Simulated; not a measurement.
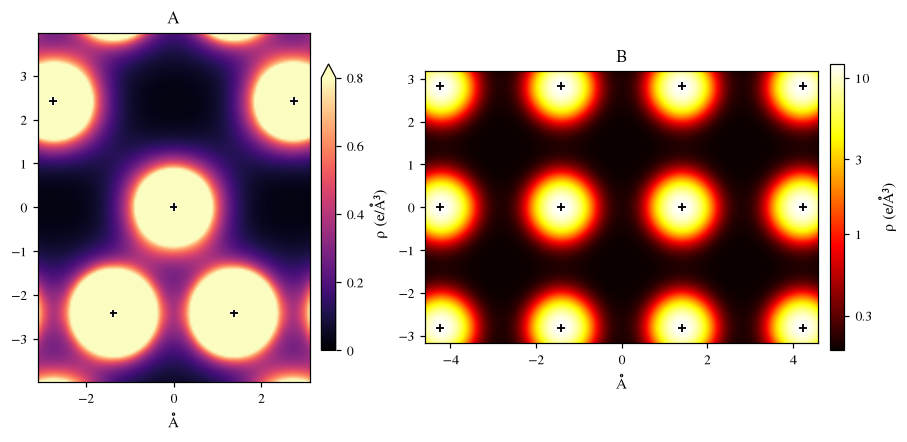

The valence electron density of 2 systems, each on a plane through atoms (crosses mark nuclei in the plane).

Method: DFT LDA, scalar-relativistic, plane waves, PAW.

System 1: TePt, the (110) plane of the conventional cell. Space group P6₃/mmc; PAW files of the earlier set (soft_1).

```
Te Pt
1.0
     4.19830    0.00000    0.00000
    -2.09915    3.63583    0.00000
     0.00000    0.00000    5.50407
Te Pt
2 2
Direct
  0.33333 0.66667 0.25000
  0.66667 0.33333 0.75000
  0.00000 0.00000 0.00000
  0.00000 0.00000 0.50000
```

System 2: Ti, the (001) plane of the calculation cell. Space group Fm-3m; computed without spin polarisation; PAW files of the earlier set (soft_1).

```
Ti
1.0
    -2.00053   -2.00053    0.00000
     2.00053   -2.00053    0.00000
     0.00000    0.00000   12.00320
Ti
6
Direct
  0.00000 0.00000 0.00000
  0.50000 0.50000 0.16667
  0.00000 0.00000 0.33333
  0.50000 0.50000 0.50000
  0.00000 0.00000 0.66667
  0.50000 0.50000 0.83333
```

> Match each panel to its system.

Panel A is system 1, TePt: the plane holds Te and Pt. Te–Pt (2.79 Å): ρ at the midpoint is about 0.39 e/Å³. Panel B is system 2, Ti: the plane holds Ti. Ti–Ti (2.83 Å): the density is about 0.21 e/Å³ at the midpoint.

Timing: of two timed runs behind this (LDA single point; inputs of 4 to 6 atoms), the shorter needed 11 s of wall time and the longer 26 s, on 2 threads of Arm Neoverse V1 or Arm Neoverse V2. Launch command: `dft run input.yaml --threads 2 --pin off --max-ram 4096MiB --backend cpu --events-out ev --progress --plain --runs-dir out`. The hosts were shared with other jobs. The program was a development build.
